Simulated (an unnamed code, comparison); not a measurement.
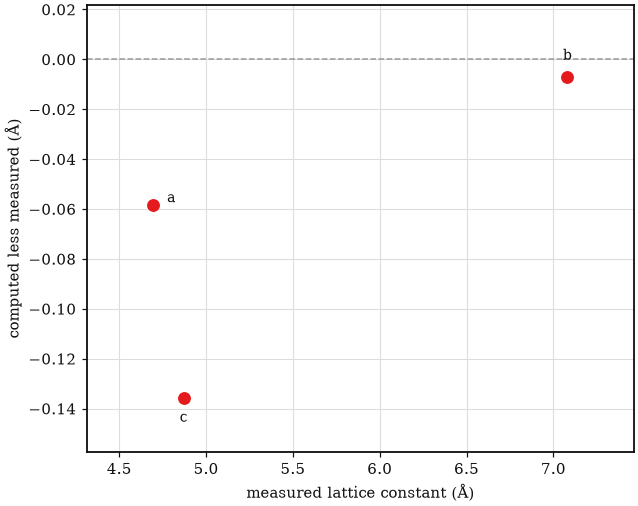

Computed with the unnamed code: density functional and related methods for the ideal system with static nuclei, beside a published experiment.

- measurement temperature: 300 K
- measurement pressure: 0.1 GPa
- method: LDA
- wave cutoff: 420 eV
- k mesh: 6x4x6

Caption: Comparison of calculated and measured values of the lattice constant for BiPO₄, space group P2_1/m (No. 11). The deviations are plotted against the measured values.

The measurement: synchrotron powder XRD, Rietveld; powder.

The mean deviation, computed less measured, is −0.067 Å and the mean absolute deviation 0.067 Å; every computed value is too low. The largest miss is that of c: 4.735 computed against 4.871 Å measured. The values, computed (measured): c 4.735 (4.871); b 7.074 (7.081); a 4.637 (4.696).

Notes kept with the whole set of runs made for this paper; some concern runs or levels that aren't shown here:
- Cells, moduli and phonons were computed without spin-orbit coupling.
- Plain PBE (with or without D3, U or spin-orbit coupling) is not among the levels shown.
- r2SCAN is not among the levels shown.

Cost: 4 of the runs behind this (unnamed code; inputs of 12 atoms) took 5.3 s to 7.2 min of wall time each, on 4 threads of AMD EPYC (Zen 3) or Arm Neoverse V1. Of these: LDA single point, 5.3 s; LDA cell relaxation, 2.1 min. This isn't a like-for-like benchmark. The hosts were shared, so the times are rough. The unnamed code was a development build.
